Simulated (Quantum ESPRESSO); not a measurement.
System: MoS₂, space group P-3m1 (No. 164).

Input of the run:
```
&CONTROL
  calculation = 'scf'
  prefix = 'pwscf'
  outdir = './tmp'
  pseudo_dir = './pseudo'
  tprnfor = .true.
  tstress = .true.
  disk_io = 'nowf'
/
&SYSTEM
  ibrav = 0
  nat = 3
  ntyp = 2
  ecutwfc = 80
  nbnd = 20
  occupations = 'smearing'
  smearing = 'fd'
  degauss = 0.00367493
/
&ELECTRONS
  conv_thr = 6d-10
  electron_maxstep = 120
  mixing_beta = 0.5
/
ATOMIC_SPECIES
Mo    95.9500 Mo.upf
S     32.0600 S.upf
CELL_PARAMETERS angstrom
   3.2274645616    0.0000000000    0.0000000000
  -1.6137322808    2.7950663001    0.0000000000
   0.0000000000    0.0000000000    6.3124734200
ATOMIC_POSITIONS crystal
Mo     0.0000000000    0.0000000000    0.5000000000
S      0.6666666667    0.3333333333    0.7446806800
S      0.3333333333    0.6666666667    0.2553193200
K_POINTS automatic
9 9 4 0 0 0
```

Run as:
```bash
OMP_NUM_THREADS=1 pw.x -in pw.in > pw.out
```

How it was computed, with Quantum ESPRESSO 7.5: plane-wave DFT, no spin polarisation; energies at scaled volumes of the given cell, shape and fractions fixed, counted from the fit's minimum, third-order Birch-Murnaghan fit. Level: PBEsol.

k mesh 9×9×4; occupations Fermi–Dirac; smearing width 0.05 eV; potentials PseudoDojo 0.4.1 SR PBEsol standard; wave cutoff 1088 eV; density cutoff 4354 eV.

Describe the result: the energy and pressure against volume. The volume takes the values 17.84, 18.22, 18.60, 18.98, 19.36, 19.74, 20.12 Å³/atom.

A third-order Birch–Murnaghan fit gives V0 = 18.51 Å³/atom, B0 = 142 GPa and B′ = 4.4. The energy is 11.37 meV/atom at volume 17.84 Å³/atom and 53.29 meV/atom at 20.12 Å³/atom; the lowest computed point is at volume 18.60 Å³/atom (0.20 meV/atom), and no other minimum shows. The pressure falls from 5.63 GPa at volume 17.84 Å³/atom to −9.84 GPa at 20.12 Å³/atom, and changes sign near 18.51 Å³/atom.

| volume (Å³/atom) | energy (meV/atom) | pressure (GPa) |
| --- | --- | --- |
| 17.84 | 11.37 | 5.63 |
| 18.22 | 2.03 | 2.28 |
| 18.60 | 0.20 | −0.71 |
| 18.98 | 5.08 | −3.39 |
| 19.36 | 15.97 | −5.78 |
| 19.74 | 32.23 | −7.93 |
| 20.12 | 53.29 | −9.84 |

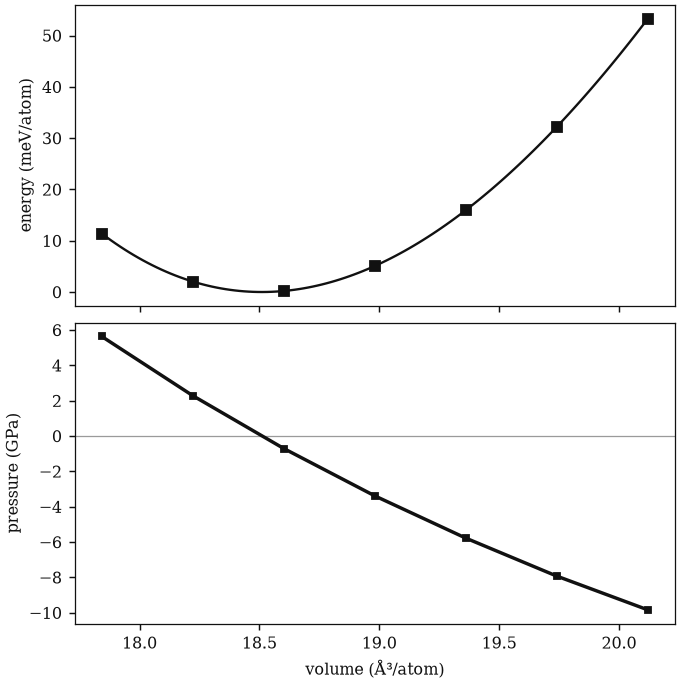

Keep in mind: the atomic fractions, and in a volume scan the shape, are frozen while scaling, which makes layered, chain and framework solids too stiff.

The PBEsol equation of state behind this (3 atoms in its input) took 7.4 min (wall time) on one thread of Arm Neoverse V1. The host was shared with other jobs, which can slow a run.
